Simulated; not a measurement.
Consider Rb.

Space group C2/c. This isn't the usual form at ambient conditions. The cell comes from a database of computed structures, not from a measurement.

```cif
data_structure
_symmetry_space_group_name_H-M 'P 1'
_symmetry_Int_Tables_number 1
_cell_length_a 23.9567
_cell_length_b 7.8395
_cell_length_c 8.0067
_cell_angle_alpha 90.000
_cell_angle_beta 106.171
_cell_angle_gamma 90.000
_cell_volume 1444.22
loop_
_atom_site_label
_atom_site_type_symbol
_atom_site_fract_x
_atom_site_fract_y
_atom_site_fract_z
_atom_site_occupancy
Rb1 Rb 0.06410 0.23646 0.05918 1
Rb2 Rb 0.56410 0.73646 0.05918 1
Rb3 Rb 0.43590 0.73646 0.44082 1
Rb4 Rb 0.93590 0.23646 0.44082 1
Rb5 Rb 0.18881 0.72562 0.18620 1
Rb6 Rb 0.68881 0.22562 0.18620 1
Rb7 Rb 0.43590 0.26354 0.94082 1
Rb8 Rb 0.93590 0.76354 0.94082 1
Rb9 Rb 0.31119 0.77438 0.81380 1
Rb10 Rb 0.81119 0.27438 0.81380 1
Rb11 Rb 0.31119 0.22562 0.31380 1
Rb12 Rb 0.81119 0.72562 0.31380 1
Rb13 Rb 0.06410 0.76354 0.55918 1
Rb14 Rb 0.56410 0.26353 0.55918 1
Rb15 Rb 0.18881 0.27438 0.68620 1
Rb16 Rb 0.68881 0.77438 0.68620 1
```

Level of theory: DFT r2SCAN, scalar-relativistic, plane waves, PAW.

Q: What makes up the frontier states of this crystal?

A: The calculation finds no gap at the Fermi level. The states at the Fermi level: Rb 5s (over 95 %) by Löwdin projection on a minimal orbital set.

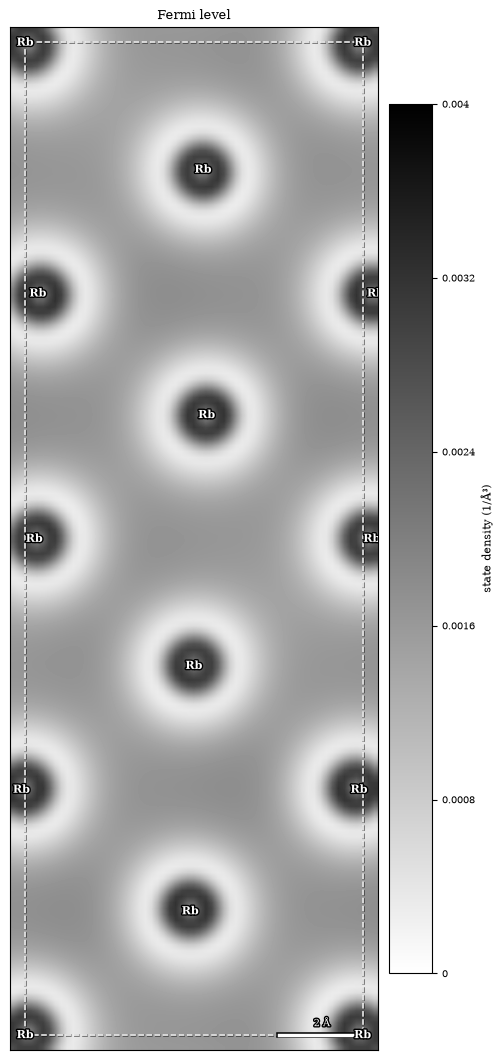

Computed densities of these states (window −0.25 to +0.25 eV about the Fermi level) on the (101̄) plane of the conventional cell.

Core electrons are frozen (PAW), so the fields are smoothed inside the atomic spheres.

Run time: 4.6 min on 2 threads of Arm Neoverse N1, on a shared host, peak memory 3.1 GiB.
